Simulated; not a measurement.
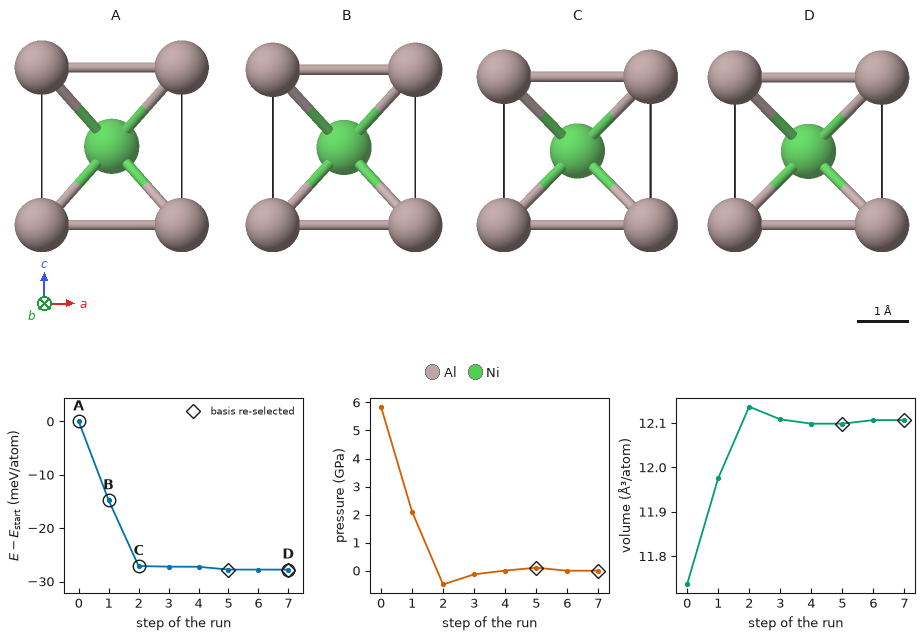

Frames of a relaxation of solid AlNi (set up in Cmmm), marked on the history of the run. The picture is a ball-and-stick view of the cell of the calculation, seen along the b axis.

Method: DFT PBE, scalar-relativistic, plane waves, PAW.

Input file:
```yaml
crystal:
  lattice:
    - [1.938694, -1.95319015, 0.0]
    - [1.938694, 1.95319015, 0.0]
    - [0.0, 0.0, 3.0994300413]
  atoms:
    - { symbol: Al, position: [0.0, 0.0, 0.0] }
    - { symbol: Ni, position: [0.5, 0.5, 0.5] }
basis:
  ecutwfc: 420
kpoints:
  mp_grid: { grid: [16, 16, 14] }
hamiltonian:
  xc: pbe
scf:
  occupations: { method: gaussian, width: 0.1 }
output:
  forces: true
  stress: true
  eigenvalues: true
  write_density: true
  write_potential: true
  elf: true
  volumetric_format: npy
relax:
  adjacent_minimum: "off"
  f_tol: 0.005
  max_steps: 80
  cell: { stress_tol: 0.05 }
```

Command:
```bash
dft run input.yaml --threads 2 --pin off --max-ram 7168MiB --backend cpu --events-out ev --progress --plain --runs-dir out
```

Describe the path.

The atoms keep their places relative to the cell (all moves are under 0.005 Å). The volume changes by +3.2 %, with a = b 2.752 → 2.889 Å (+5.0 %), c 3.099 → 2.901 Å (−6.4 %), γ 90.4° → 90.0°. Near-neighbour distances that change, for instance: Al1–Al1 2.752 → 2.889 Å, Ni2–Ni2 2.752 → 2.889 Å, Al1–Ni2 2.482 → 2.505 Å. The space group (tolerance 0.01 Å) goes from Cmmm (No. 65) to P4/mmm (No. 123). Over 5 accepted moves (7 points after the start) the energy falls by 27.8 meV per atom. All forces vanish by symmetry, so only the cell relaxes. Pressure: 5.85 GPa at the start and 0.00 GPa at the end. The SCF was repeated twice at an unchanged geometry on a basis and grid sized afresh for the cell, which shifted the energy by 0.5 meV per atom at most. Energy changes below include the shifts from bases selected anew. From step 0 to 1: volume +2.0 %, energy −14.8 meV per atom. From step 1 to 2: volume +1.4 %, energy −12.3 meV per atom. From step 2 to 7: volume −0.2 %, energy −0.7 meV per atom.

```json
{"step": "0", "E − E(0), meV/atom": "0.00", "pressure, GPa": "5.85", "volume, Å³/atom": "11.736", "note": ""}
{"step": "1", "E − E(0), meV/atom": "-14.79", "pressure, GPa": "2.11", "volume, Å³/atom": "11.975", "note": ""}
{"step": "2", "E − E(0), meV/atom": "-27.11", "pressure, GPa": "-0.49", "volume, Å³/atom": "12.137", "note": ""}
{"step": "3", "E − E(0), meV/atom": "-27.21", "pressure, GPa": "-0.13", "volume, Å³/atom": "12.108", "note": ""}
{"step": "4", "E − E(0), meV/atom": "-27.24", "pressure, GPa": "0.00", "volume, Å³/atom": "12.099", "note": ""}
{"step": "5", "E − E(0), meV/atom": "-27.76", "pressure, GPa": "0.10", "volume, Å³/atom": "12.099", "note": "same geometry, new basis"}
{"step": "6", "E − E(0), meV/atom": "-27.77", "pressure, GPa": "0.00", "volume, Å³/atom": "12.107", "note": ""}
{"step": "7", "E − E(0), meV/atom": "-27.77", "pressure, GPa": "0.00", "volume, Å³/atom": "12.107", "note": "same geometry, new basis"}
```
